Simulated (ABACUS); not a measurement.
**Energy of CaSe along an even scaling of the cell**

System: CaSe (Fm-3m, 2 atoms in the cell).
Method: Kohn-Sham DFT of a periodic cell, PBEsol, PseudoDojo NC SR 0.4.1 PBEsol standard, no spin polarisation (ABACUS 3.10.1).

The 7 runs differ only in the geometry, by an even scaling of the cell at fixed fractional positions. The structure derives from an entry of the Crystallography Open Database.

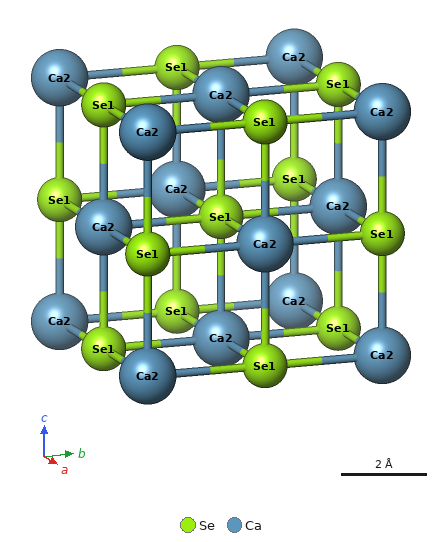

Figure 1. The structure of run 4 (ball-and-stick view of the cell 4 times as large as that of the calculation, set on its symmetry axes, seen slightly off an axis; atoms are numbered from 1 in the order of the input). An atom can appear more than once, as a periodic image.

## Input of run 4
```
INPUT_PARAMETERS
suffix              CaSe
calculation         scf
basis_type          pw
pseudo_dir          ./
symmetry            1
dft_functional      pbesol
ecutwfc             87
pseudo_rcut         7
nspin               1
nbands              17
ks_solver           dav
smearing_method     fd
smearing_sigma      0.00367493
scf_thr             1e-08
scf_nmax            100
mixing_type         broyden
mixing_beta         0.7
cal_force           1
cal_stress          1
kpar                4
```

## File STRU of run 4
```
ATOMIC_SPECIES
Se 78.9710 Se.upf
Ca 40.0780 Ca.upf

LATTICE_CONSTANT
1.8897261246

LATTICE_VECTORS
0.0000000000 2.9560000000 2.9560000000
2.9560000000 0.0000000000 2.9560000000
2.9560000000 2.9560000000 0.0000000000

ATOMIC_POSITIONS
Direct

Se
0.0
1
0.5000000000 0.5000000000 0.5000000000 1 1 1

Ca
0.0
1
0.0000000000 0.0000000000 0.0000000000 1 1 1
```

## File KPT of run 4
```
K_POINTS
0
Gamma
8 8 8 0 0 0
```

Command:
```bash
OMP_NUM_THREADS=1 mpirun -np 4 abacus > log
```

Run 6 differs from it as follows:
```diff
-0.0000000000 2.9560000000 2.9560000000
-2.9560000000 0.0000000000 2.9560000000
-2.9560000000 2.9560000000 0.0000000000
+0.0000000000 2.9948991977 2.9948991977
+2.9948991977 0.0000000000 2.9948991977
+2.9948991977 2.9948991977 0.0000000000
```

## Results, with one run withheld

| run | volume per atom (Å³) | free energy per atom, from the lowest run given (meV) | pressure (GPa) | gap on the mesh (eV) |
| --- | --- | --- | --- | --- |
| 1 | 24.280 | 6.32 | 2.20 | 1.77 |
| 2 | 24.796 | 1.28 | 0.97 | 1.83 |
| 3 | 25.313 | 0.00 | −0.14 | 1.89 |
| 4 | 25.829 | 2.11 | −1.14 | 1.94 |
| 5 | 26.346 | 7.28 | −2.04 | 1.98 |
| 6 | 26.863 | ? | ? | ? |
| 7 | 27.379 | 25.57 | −3.58 | 2.07 |

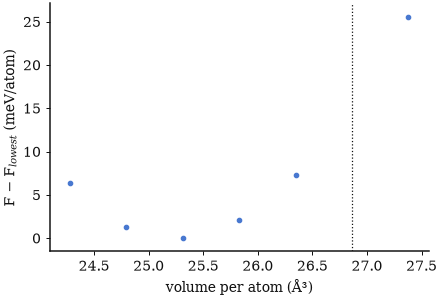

Figure 2. Free energy per atom of the runs given; the dotted line marks run 6.

What should run 6 give?

A cubic polynomial in V^(−2/3) (the Birch–Murnaghan form), fitted to the 6 runs given, misses them by under 0.01 meV per atom. With x = V^(−2/3) − 0.11505 Å⁻², it reads F = 0.89646 − 1593.2 x + 6.8195e+05 x² + 5.0127e+05 x³ (meV per atom). At run 6 it gives 15.20 meV per atom, and the run itself gives 15.19. The slope of the fit gives a pressure −dF/dV of −2.85 GPa there, and the run prints −2.85 GPa. The fit has its minimum at 25.240 Å³ per atom, where V d²F/dV² gives 52.1 GPa: the bulk modulus at this level, since symmetry fixes the shape and the positions. The gap on the mesh goes, without turning, from 1.77 eV in run 1 to 2.07 eV in run 7; run 6 has 2.03 eV. These are gaps of this functional on this mesh, which can miss the band edges; they aren't the measured gap.

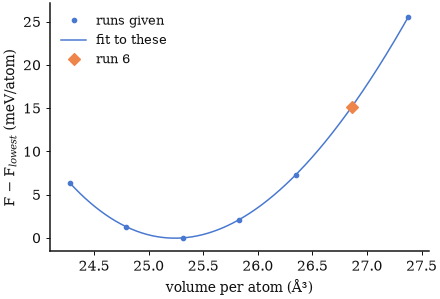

Figure 3. The fit and the withheld run.

## Some lines of the output (run 6)
```
[...]
                          Volume (Bohr^3) = 362.554
                             Volume (A^3) = 53.725
 E_Fermi        0.5453970686         7.4205078060
 E_Fermi        0.5764426432         7.8429045174
 E_Fermi        0.5708901026         7.7673583278
 E_Fermi        0.5828162836         7.9296223440
 E_Fermi        0.5828046944         7.9294646644
 E_Fermi        0.5829865842         7.9319394027
 E_KS(sigma->0) -319.8035252895      -4351.1501844237
 E_Fermi        0.5829676061         7.9316811919
 final etot is -4351.1501844 eV
 EFERMI = 7.9316811919 eV
 TOTAL-PRESSURE: -28.485760 KBAR
 !FINAL_ETOT_IS -4351.1501844236918259 eV
```

Cost: 7 timed runs behind this (PBEsol equation of state; inputs of 2 atoms) took 15 to 19 s of wall time each (median 17 s), on 4 MPI ranks of AMD EPYC 7R43 (Zen 3). The hosts were shared with other jobs.
